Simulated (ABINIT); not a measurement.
## Run report: BaTiO3, geometry relaxation (part 3 of 3)

BaTiO3 (Pm-3m, 5 atoms in the cell); Kohn-Sham DFT of a periodic cell, PBE, PseudoDojo NC SR PBE v0.4 stringent, no spin polarisation (ABINIT 10.8.3); cutoff 1251.72 eV, 5×5×5 k-mesh, fermi-dirac of 0.05 eV. The structure derives from an entry of the Crystallography Open Database.

## Trajectory as extended XYZ (Å, eV, eV/Å), 4 frames, from step=0 to step=3
```
5
Lattice="4.0060 0.0000 0.0000 0.0000 4.0060 0.0000 0.0000 0.0000 4.0060" Properties=species:S:1:pos:R:3:forces:R:3 step=0 energy=-3739.62097
Ba    2.0030    2.0030    2.0030    0.0000   0.0000   0.0000
Ti    0.0000    0.0000    0.0000    0.0000   0.0000   0.0000
O     0.0000    0.0000    2.0030    0.0000   0.0000   0.0000
O     0.0000    2.0030    0.0000    0.0000   0.0000   0.0000
O     2.0030    0.0000    0.0000    0.0000   0.0000   0.0000
5
Lattice="4.0115 0.0000 0.0000 0.0000 4.0115 0.0000 0.0000 0.0000 4.0115" Properties=species:S:1:pos:R:3:forces:R:3 step=1 energy=-3739.62264
Ba    2.0058    2.0058    2.0058    0.0000   0.0000   0.0000
Ti    0.0000    0.0000    0.0000    0.0000   0.0000   0.0000
O     0.0000    0.0000    2.0058    0.0000   0.0000   0.0000
O     0.0000    2.0058    0.0000    0.0000   0.0000   0.0000
O     2.0058    0.0000    0.0000    0.0000   0.0000   0.0000
5
Lattice="4.0168 0.0000 0.0000 0.0000 4.0168 0.0000 0.0000 0.0000 4.0168" Properties=species:S:1:pos:R:3:forces:R:3 step=2 energy=-3739.62317
Ba    2.0084    2.0084    2.0084    0.0000   0.0000   0.0000
Ti    0.0000    0.0000    0.0000    0.0000   0.0000   0.0000
O     0.0000    0.0000    2.0084    0.0000   0.0000   0.0000
O     0.0000    2.0084    0.0000    0.0000   0.0000   0.0000
O     2.0084    0.0000    0.0000    0.0000   0.0000   0.0000
5
Lattice="4.0169 0.0000 0.0000 0.0000 4.0169 0.0000 0.0000 0.0000 4.0169" Properties=species:S:1:pos:R:3:forces:R:3 step=3 energy=-3739.62317
Ba    2.0084    2.0084    2.0084    0.0000   0.0000   0.0000
Ti    0.0000    0.0000    0.0000    0.0000   0.0000   0.0000
O     0.0000    0.0000    2.0084    0.0000   0.0000   0.0000
O     0.0000    2.0084    0.0000    0.0000   0.0000   0.0000
O     2.0084    0.0000    0.0000    0.0000   0.0000   0.0000
```

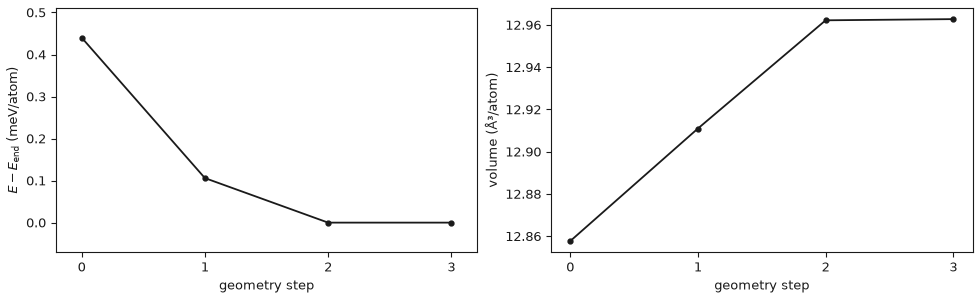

Figure 1. Progress of the relaxation, step by step (steps are counted from 0). The energy falls by 0.4 meV per atom in 3 geometry steps. All forces vanish by symmetry, so only the cell relaxes. The atoms keep their places relative to the cell (all moves are under 0.005 Å). Cell: a = b = c 4.006 → 4.017 Å (+0.3 %). Volume +0.8 %. Distances before and after: Ba1–O3 2.833 → 2.840 Å, Ti2–O3 2.003 → 2.008 Å. The space group stays Pm-3m (No. 221). (Atoms are counted from 1 in the order of the input.)

This output came from the following input.

## The input
```
# Pseudopotentials
pp_dirpath "./"
pseudos "Ba.upf, Ti.upf, O.upf"

# Structure
acell 4.006 4.006 4.006 Angstrom
rprim
     1.0000000000     0.0000000000     0.0000000000
     0.0000000000     1.0000000000     0.0000000000
     0.0000000000     0.0000000000     1.0000000000
ntypat 3
znucl 56 22 8
natom 5
typat 1 2 3 3 3
chkprim 0
chksymtnons 0
tolsym 1.0e-6
xred
            1/2            1/2            1/2
            0.0            0.0            0.0
            0.0            0.0            1/2
            0.0            1/2            0.0
            1/2            0.0            0.0

# Plane-wave basis
ecut 46.0
ecutsm 0.5

# k points
kptopt 1
ngkpt 5 5 5
nshiftk 1
shiftk 0.0 0.0 0.0

# Exchange and correlation
ixc 11

# Bands and occupations
nband 24
occopt 3
tsmear 0.00183747

# SCF cycle
nstep 80
tolvrs 1.0e-12

# Output
iomode 3
prteig 0
prtebands 0
prtwf 0
prtden 0

# Relaxation
ionmov 2
optcell 2
ntime 50
tolmxf 2.0e-5
dilatmx 1.08
```

Command:
```bash
mpirun --bind-to none -np 4 abinit run.abi > log 2>&1
```

## Key numbers

| quantity | value |
| --- | --- |
| outcome | converged |
| space group (tolerance 0.01 Å) | Pm-3m (221) |
| electrons treated | 40 |
| free energy | −3739.6232 eV |
| Fermi energy | 7.570 eV |
| gap on the k-point mesh | 1.91 eV |
| pressure | 0.00 GPa |
| final volume | 64.81 Å³ |
| largest force (length of the vector) at the end | under 0.001 eV/Å |
| final cell | a = 4.017 Å, b = 4.017 Å, c = 4.017 Å, α = 90.00°, β = 90.00°, γ = 90.00° |
| hardware | 4 threads of Arm Neoverse V1, 24 GiB of memory available, shared host |
| wall time | 2.3 min (CPU time 9.3 min) |
| peak memory | 0.44 GiB |
